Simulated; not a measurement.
# Energy of WS₂ along a shift of atoms along one path

System: WS₂ (slab, 6 atoms in the cell).
Method: DFT PBE+D3(BJ), scalar-relativistic, plane waves, PAW, PAW set soft_1, no spin polarisation.

The 6 runs differ only in the geometry, by a shift of atoms along one path in a fixed cell. The shift s is measured from run 4: S6 moves along the Cartesian direction (0.00, 0.00, 1.00), and S4 and W5 with it in fixed proportion. The structure derives from an entry of the Crystallography Open Database.

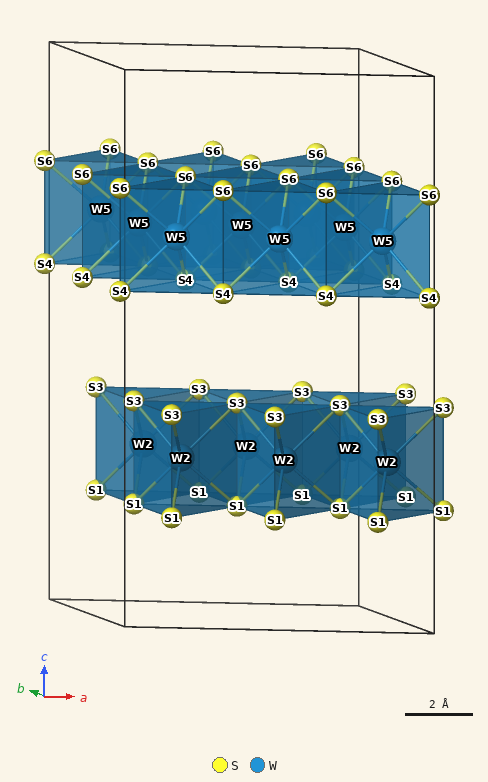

Figure 1. The structure of run 4 (polyhedral view of the 3 × 2 repeat of the cell, with the vacuum cut short, seen slightly off an axis; polyhedra are completed across the faces of the cell; atoms are numbered from 1 in the order of the input). An atom can appear more than once, as a periodic image.

**Input of run 4**
```yaml
crystal:
  lattice:
    - [3.1595457497, 0.0, 0.0]
    - [-1.5797728749, 2.7362468836, 0.0]
    - [0.0, 0.0, 23.8042575719]
  atoms:
    - { symbol: S, position: [0.3333333333, 0.6666666667, 0.1890418126] }
    - { symbol: W, position: [0.6666666667, 0.3333333333, 0.2552511581] }
    - { symbol: S, position: [0.3333333333, 0.6666666667, 0.3214605103] }
    - { symbol: S, position: [0.8333333333, 0.6666666667, 0.4785752612] }
    - { symbol: W, position: [0.5, 1.0, 0.5447846067] }
    - { symbol: S, position: [0.8333333333, 0.6666666667, 0.6109939589] }
basis:
  ecutwfc: 420
kpoints:
  mp_grid: { grid: [9, 9, 1] }
hamiltonian:
  xc: pbe
  pseudopotentials: { kind: paw, paw: { folder: soft_1 } }
  dispersion: d3bj
scf:
  occupations: { method: gaussian, width: 0.05 }
output:
  forces: true
  eigenvalues: true
efield:
  axis: 3
  dipole_correction: true
  ramp_width: 0.04
```

Command:
```bash
dft run input.yaml --threads 1 --pin off --max-ram 3072MiB --backend cpu --events-out ev --progress --plain --runs-dir out
```

Run 5 differs from it as follows:
```diff
-    - { symbol: S, position: [0.8333333333, 0.6666666667, 0.4785752612] }
-    - { symbol: W, position: [0.5, 1.0, 0.5447846067] }
-    - { symbol: S, position: [0.8333333333, 0.6666666667, 0.6109939589] }
+    - { symbol: S, position: [0.8333333333, 0.6666666667, 0.4953789779] }
+    - { symbol: W, position: [0.5, 1.0, 0.5615883234] }
+    - { symbol: S, position: [0.8333333333, 0.6666666667, 0.6277976756] }
```

**Results, with one run withheld**

| run | shift s of S6 (Å) | free energy per atom, from the lowest run given (meV) | gap on the mesh (eV) | force along the path (eV/Å) |
| --- | --- | --- | --- | --- |
| 1 | −0.8000 | 0.00 | 1.42 | 0.067 |
| 2 | −0.5300 | 0.20 | 1.62 | −0.059 |
| 3 | −0.2800 | 3.78 | 1.74 | −0.105 |
| 4 | 0.0000 | 9.04 | 1.83 | −0.116 |
| 5 | 0.4000 | ? | ? | ? |
| 6 | 1.0000 | 24.95 | 1.92 | −0.069 |

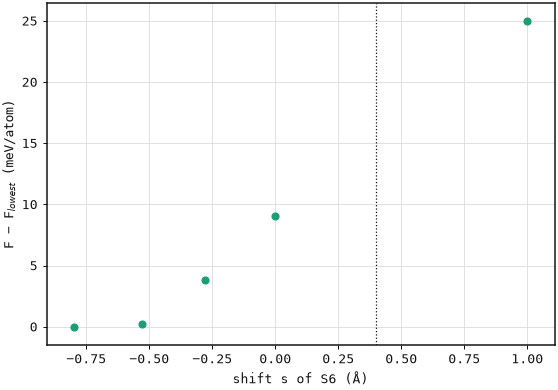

Figure 2. Free energy per atom of the runs given; the dotted line marks run 5.

What should run 5 give?

A cubic polynomial in the coordinate, fitted to the 5 runs given, misses them by at most 0.20 meV per atom. With x = s + 0.1220, it reads F = 6.5346 + 20.317 x + 8.443 x² − 10.628 x³ (meV per atom). At run 5 it gives 17.93 meV per atom, and the run itself gives 16.41. The slope of the fit gives a force −dF/ds of −0.123 eV/Å along the path (summed over the atoms that move), and the printed forces give −0.102 eV/Å. The fit has its minimum at s = −0.6982 Å. The gap on the mesh goes, without turning, from 1.42 eV in run 1 to 1.92 eV in run 6; run 5 has 1.91 eV. These are gaps of this functional on this mesh, which can miss the band edges; they aren't the measured gap.

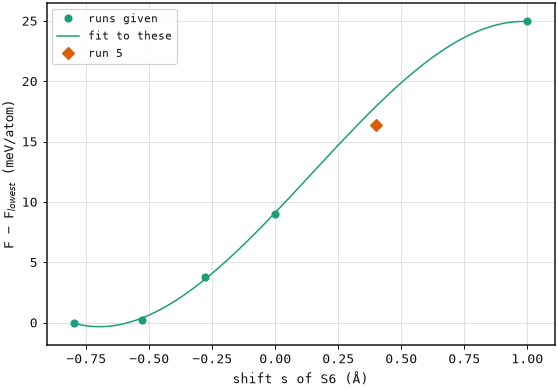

Figure 3. The fit and the withheld run.

**Output, shortened to warnings, some set-up lines, iterations and results (run 5)**
```
Basis set: ecut = 420 eV, 3979 PW (Γ), exchange–correlation on 48×48×320 points (8 copies of the dense FFT grid, shifted against one another)
Symmetry: 2 space group operations
k-points: 25 of 81 (time reversal used)
Initial density: superposition of atomic densities (neutral atoms: chi_scale 0, normalization atom)
[...]
SCF iter   1: F=—  HF=-24387.907071 eV  |F-HF|=—  |Δ(HF+E_count)|=         —  Δρ=3.41e-2  dr2=2.74e0  ethr=3.10e-3  p=-0.000 e·Å  D=-3.86e-8 V/Å  ΔV_dip=0.00 eV  …
SCF iter   2: F=—  HF=-24387.162261 eV  |F-HF|=—  |Δ(HF+E_count)|=   7.45e-1  Δρ=1.51e-2  dr2=5.43e-1  ethr=3.10e-3  p=0.000 e·Å  D=3.21e-4 V/Å  ΔV_dip=-0.01 eV  …
SCF iter   3: F=—  HF=-24387.219736 eV  |F-HF|=—  |Δ(HF+E_count)|=   5.75e-2  Δρ=1.26e-2  dr2=9.37e-1  ethr=1.04e-3  p=-0.001 e·Å  D=-7.58e-4 V/Å  ΔV_dip=0.02 eV  …
SCF iter   4: F=—  HF=-24387.077943 eV  |F-HF|=—  |Δ(HF+E_count)|=   1.42e-1  Δρ=5.56e-3  dr2=4.73e-2  ethr=1.04e-3  p=0.001 e·Å  D=8.77e-4 V/Å  ΔV_dip=-0.02 eV  …
SCF iter   5: F=—  HF=-24387.078469 eV  |F-HF|=—  |Δ(HF+E_count)|=   5.25e-4  Δρ=1.71e-3  dr2=6.52e-2  ethr=9.10e-5  p=-0.006 e·Å  D=-4.99e-3 V/Å  ΔV_dip=0.12 eV  …
SCF iter   6: F=—  HF=-24387.072391 eV  |F-HF|=—  |Δ(HF+E_count)|=   6.08e-3  Δρ=4.50e-4  dr2=2.61e-4  ethr=9.10e-5  p=-0.000 e·Å  D=-6.81e-5 V/Å  ΔV_dip=0.00 eV  …
SCF iter   7: F=—  HF=-24387.072353 eV  |F-HF|=—  |Δ(HF+E_count)|=   3.88e-5  Δρ=1.17e-4  dr2=6.33e-5  ethr=5.01e-7  p=0.000 e·Å  D=7.75e-5 V/Å  ΔV_dip=-0.00 eV  …
SCF iter   8: F=—  HF=-24387.072221 eV  |F-HF|=—  |Δ(HF+E_count)|=   1.31e-4  Δρ=1.08e-4  dr2=2.07e-4  ethr=1.22e-7  p=-0.001 e·Å  D=-1.30e-3 V/Å  ΔV_dip=0.03 eV  …
SCF iter   9: F=—  HF=-24387.072193 eV  |F-HF|=—  |Δ(HF+E_count)|=   2.86e-5  Δρ=2.46e-5  dr2=1.90e-6  ethr=1.22e-7  p=-0.000 e·Å  D=-6.17e-6 V/Å  ΔV_dip=0.00 eV  …
SCF iter  10: F=—  HF=-24387.072193 eV  |F-HF|=—  |Δ(HF+E_count)|=   3.89e-8  Δρ=1.75e-5  dr2=2.23e-6  ethr=3.66e-9  p=-0.000 e·Å  D=-3.18e-5 V/Å  ΔV_dip=0.00 eV  …
SCF iter  11: F=—  HF=-24387.072192 eV  |F-HF|=—  |Δ(HF+E_count)|=   2.30e-7  Δρ=9.69e-6  dr2=5.55e-7  ethr=3.66e-9  p=-0.000 e·Å  D=-1.13e-5 V/Å  ΔV_dip=0.00 eV  …
SCF iter  12: F=-24387.072192 eV  HF=-24387.072192 eV  |F-HF|=5.89e-8  |Δ(HF+E_count)|=   7.31e-8  Δρ=3.71e-6  dr2=7.10e-8  ethr=1.92e-10  p=-0.000 e·Å  D=-1.60e-6 V/Å  …
SCF 1 converged in 12 iterations: F = -24387.072192 eV  dr2 = 7.10e-8
SCF converged after 12 iterations
Free energy (F): -24387.072192 eV
Harris-Foulkes:  -24387.072192 eV  (|F-HF|=5.89e-8)
Internal energy: -24387.072192 eV  (E = F + TS)
E sigma→0 (E₀):  -24387.072192 eV
Fermi energy:    3.930701 eV
Dipole field:    D = 0.000003 V/Å  (p = 0.000004 e·Å, saw-weighted, corrected)
Work function:   Φ+ = 4.7211 eV   Φ− = 4.7212 eV
Levels:          The Fermi level and band energies are counted from a zero that moves with the ramp; work functions are not
--- Per-component energies (eV) ---
  E_band       = -794.320876
  E_kinetic    = 1268.380903
  E_local      = -26597.900089  (includes V_loc(G=0)·N_el)
  E_nonlocal   = 87.584724
  E_hartree    = 12802.392118
  E_xc         = -891.793229
  E_vxc        = -794.686923  (∫ρ·V_xc dr)
  E_paw        = -19589.377528  (= ΣΔE_a)
  E_vpaw       = -362.495823  (= ΣTr[D̂ρ^β])
  E_aug_tail   = 0.000309  (compensation charges beyond the density's cutoff)
  E_efield     = 0.000000  (sawtooth field / dipole correction)
  E_vefield    = 0.000000  (∫n·V_field dr)
  E_ewald      = 8535.658066
  E_disp       = -2.017466  (pairwise vdW)
  E_smearing   = -0.000000  (= −TS)
  E_closure    = -0.000000  (closes the sum)
  Σ components = -24387.072192   (vs F -24387.072192, Δ=0.00e0)
--- Forces (eV/Å), atoms counted from 1 ---
  atom   1  S      0.00000000    -0.00017284     0.00480267
  atom   2  W     -0.00000000     0.00063892     0.03317752
  atom   3  S     -0.00000000     0.00066418     0.06400862
  atom   4  S      0.00000000    -0.00066408    -0.06390918
  atom   5  W      0.00000000    -0.00063902    -0.03317869
  atom   6  S     -0.00000000     0.00017275    -0.00491424
  max |Σ_I F_I| component: 1.33e-5 eV/Å
```

Notes: Spin–orbit coupling is left out, which matters for W.

Run times: 6 timed runs behind this (PBE+D3(BJ) single point; inputs of 6 atoms) took 22 to 25 s of wall time each (median 23 s), on one thread of Arm Neoverse V1. The hosts were shared with other jobs. The program was a development build.
